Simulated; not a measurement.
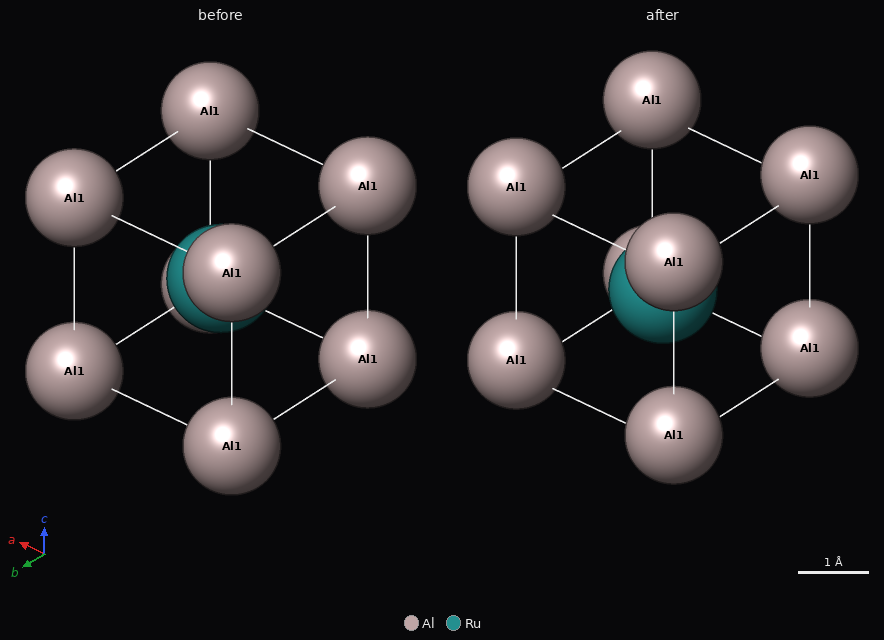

Left: a symmetric starting cell of AlRu. Right: the same structure after one change, at the same scale. A spheres-only model of the cell of the calculation, seen from a free direction.

All numbers below come from DFT PBEsol, scalar-relativistic, plane waves, PAW. Set-up: plane-wave cutoff 420 eV; k-point mesh 12 × 12 × 12; occupations gaussian; smearing width 0.1 eV; no spin polarisation.

> Which change leads from the left to the right?

Atoms are displaced by 0.19 Å: Al 0.19 Å along +c, Ru 0.19 Å along −c. No relaxation follows. The starting cell wasn't computed here and needn't be at equilibrium, so the pressure needn't be due to the change alone.

> What does the change do?

The pressure is 6.9 GPa (not all of it need come from the change, since the unchanged cell can be under pressure at this level too). The principal stresses (compression positive) are −0.3 GPa along c and 10.4 GPa across it. The largest forces, 2.8 eV/Å, act on Al and Ru; on the Ru atom it points along +c. The forces point straight back along the displacements (cosine −1.00). Near-neighbour distances before and after: Al–Ru 2.591 → 2.394 to 2.824 Å. The space group (tolerance 0.01 Å) goes from Pm-3m (No. 221) to P4mm (No. 99).

Cost: the PBEsol single point behind this (2 atoms in its input) took 3.2 s of wall time on one thread (processor not recorded). Command: `dft run input.yaml --threads 1 --pin off --max-ram 1331MiB --backend cpu --events-out ev --progress --plain --runs-dir out`. The program was a development build.
